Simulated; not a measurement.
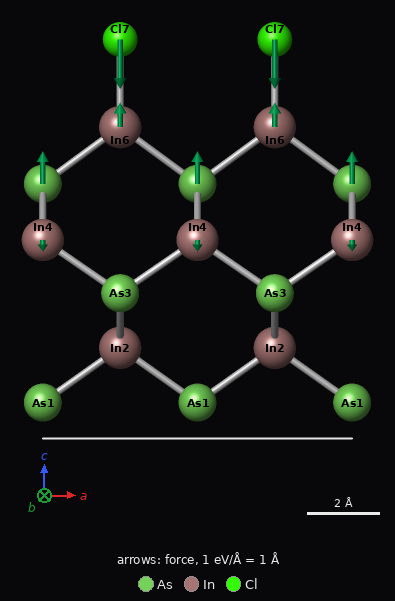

Starting geometry of a slab of composition In3As3Cl (cut from the F-43m phase) with the computed forces as green arrows. Style: ball-and-stick. Shown: the 2 × 2 repeat of the cell, outlined in the plane, without the vacuum, along the b axis.

Case: Cl put at a top In site. The slab is the (1 0 0) face of InAs with Cl on it. 3 atoms are held fixed.

Method: DFT PBEsol, scalar-relativistic, plane waves, PAW. Set-up: plane-wave cutoff 420 eV; k-point mesh 7 × 7 × 1; occupations gaussian; smearing width 0.1 eV; no spin polarisation; dipole correction; atoms relaxed in a fixed cell; force threshold 0.03 eV/Å; at most 70 steps.

**What follows when this structure is relaxed?**

It isn't relaxed: the largest force vector, on the Cl atom, is 1.38 eV/Å. The final displacements follow the starting forces only in part (cosine between the two patterns 0.63). The atom that moves furthest is the Cl atom (0.24 Å along the normal (−c)). By element the largest moves are Cl 0.24 Å, In 0.11 Å, As 0.04 Å. The cell stays as it was. Some distances before and after: Cl–In 2.440 → 2.310 Å, As–In 2.668 → 2.582 Å, As–In 2.660 → 2.706 Å, As–In 2.612 → 2.594 Å. Bond angles that change, for instance: In–As–In 107.5° → 112.9°, As–In–As 107.5° → 112.9°, As–In–Cl 126.2° → 123.5°. Over 3 geometry steps the energy falls by 0.164 eV per cell of the calculation. Largest force component: 1.4 eV/Å at the start, 0.0088 eV/Å at the end.

Limits of the set-up: the cell has an odd number of electrons but was run without spin polarisation; the periodic images lie only 4.3 Å apart, so the values are limited by the cell's size.

Run time: the PBEsol relaxation behind this (7 atoms in its input) took 86 s (wall time) on 2 threads of Arm Neoverse V2, with a peak memory of 0.86 GiB. The command was `dft run input.yaml --threads 2 --pin off --max-ram 5120MiB --backend cpu --events-out ev --progress --plain --runs-dir out`. The host was shared, and the program was a development build.
